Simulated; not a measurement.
System: interstitial (added H) in BaF₂.

The given structure:
```
CELL_PARAMETERS angstrom
0.00000 3.12240 3.12240
3.12240 0.00000 3.12240
3.12240 3.12240 0.00000
ATOMIC_POSITIONS crystal
Ba 0.00000 0.00000 0.00000
F 0.25000 0.25000 0.25000
F 0.75000 0.75000 0.75000
```

Method: charge states of a point defect in a periodic supercell, each relaxed, energies over the elements' standard states with the Fermi level at the host's valence band top, point-charge and potential alignment terms added, no band filling term, levels over that top; plane waves with PAW datasets; energies extrapolated to zero smearing. Level: PBE, allowed.

host atoms in supercell 48; wave cutoff 420 eV; k mesh 2×2×2; occupations Gaussian; smearing width 0.01 eV; k shift (0.5, 0.5, 0.5) (mesh steps); start displacement 0 Å; defect kind interstitial; removed element none; added element H; defect place (0.5, 0.5, 0.5) (fraction of the host cell vector); host gap 6.731 eV; static dielectric xx yy zz (9.09, 9.09, 9.09).

Predict the formation energy of each charge state against the Fermi level.

The stable charge changes at 0.40 eV (+1/0) and 3.55 eV (0/−1) above the valence band top. Of the charges run, the lowest is +1 at the valence band top, 0 at mid-gap and −1 at the conduction band bottom, 6.73 eV higher. With the Fermi level at mid-gap the formation energy is 2.4 eV against the elements' standard states.

```json
{"charge": "+1", "formation energy with the Fermi level at the valence band top (eV)": "1.99"}
{"charge": "0", "formation energy with the Fermi level at the valence band top (eV)": "2.38"}
{"charge": "-1", "formation energy with the Fermi level at the valence band top (eV)": "5.93"}
```

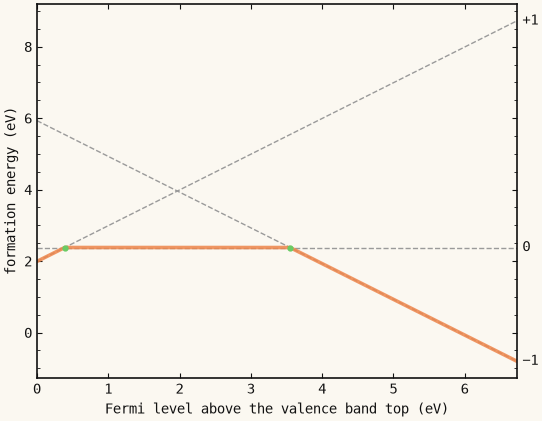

The thick line follows the lowest charge state; the axis spans the host's computed gap.

Limits of the calculation: charged cell in a neutralising background; coarse k mesh; potential alignment in doubt; small supercell; symmetry that the supercell leaves at the site kept.

Wall-clock times: PBE single point (48 atoms), 5.7 s on 4 threads of Intel Xeon Platinum 8488C (Sapphire Rapids); PBE relaxation (3 runs, 49 atoms), 64 s to 5.6 min each on 4 threads (processor not recorded). Launch command: `dft run input.yaml --threads 4 --pin off --max-ram 6144MiB --backend cpu --events-out ev --progress --plain --runs-dir out`. This isn't a like-for-like benchmark. Some machines were shared, so the times are rough. The program was a development build.
